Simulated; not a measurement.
System: Sr$_{2}$NCl, space group R-3m, 4 atoms in the primitive cell, relaxed with r2SCAN; unstrained, a = 3.889 Å, c = 21.102 Å (hexagonal axes). All lengths are scaled by the strain listed, and the atoms are relaxed again with r2SCAN. Points keep the names and reduced coordinates of the unstrained primitive cell. PBE, built-in PAW set, no spin polarisation, no spin-orbit coupling, 8×8×8 k mesh, 420 eV cutoff.

At 0 % the lowest conduction levels at the points plotted lie 2.05 eV (Γ), 1.91 eV (F), 2.67 eV (L) and 3.12 eV (Z) above the valence top at F.

Q: How does each level move from 0 % to +5 %?

A: Γ falls by 0.55 eV, F rises by 0.23 eV, L falls by 0.04 eV and Z falls by 0.17 eV. Straight lines through the points have slopes of −111 at Γ, +46 at F, −9 at L and −35 at Z (meV for each 1 % of strain). Going by straight lines between the points, the lowest is the one at F up to about +0.8 % and the one at Γ beyond. With the valence top at F, the lowest of these transitions turns from direct to indirect near +0.8 %.

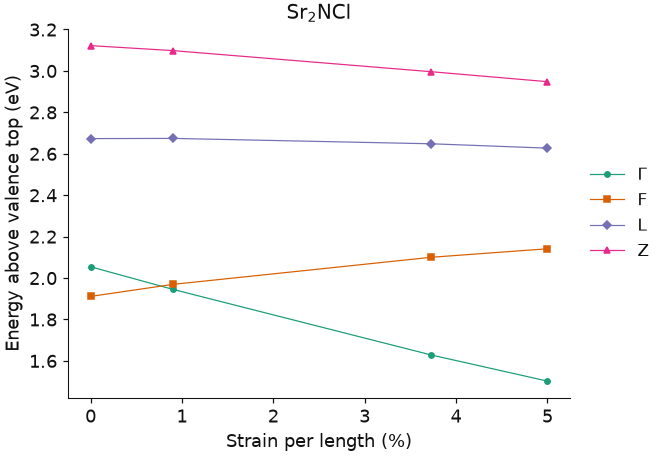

Lowest conduction level at each named k point, counted from the valence-band top at F. The names follow the standardised cell of this lattice; in reduced coordinates of the cell that was run, F is (0.5, 0, 0.5), L is (0.5, 0, 0) and Z is (0.5, 0.5, 0.5).

```
 strain  Γ (eV)  F (eV)  L (eV)  Z (eV)
    0 %    2.05    1.91    2.67    3.12
 +0.9 %    1.94    1.97    2.67    3.10
+3.73 %    1.63    2.10    2.65    3.00
   +5 %    1.50    2.14    2.63    2.95
```

LDA, GGA and most meta-GGA functionals understate gaps.

Time and hardware: 4 timed runs behind this (PBE single point; inputs of 4 atoms) needed 2.8 to 4.5 s of wall time each, on 4 threads of Arm Neoverse N1 or Arm Neoverse V1. Launch command of the longest: `dft run input.yaml --threads 4 --pin off --max-ram 3686MiB --backend cpu --events-out ev --progress --plain --runs-dir out`. The hosts were shared with other jobs. The program was a development build.
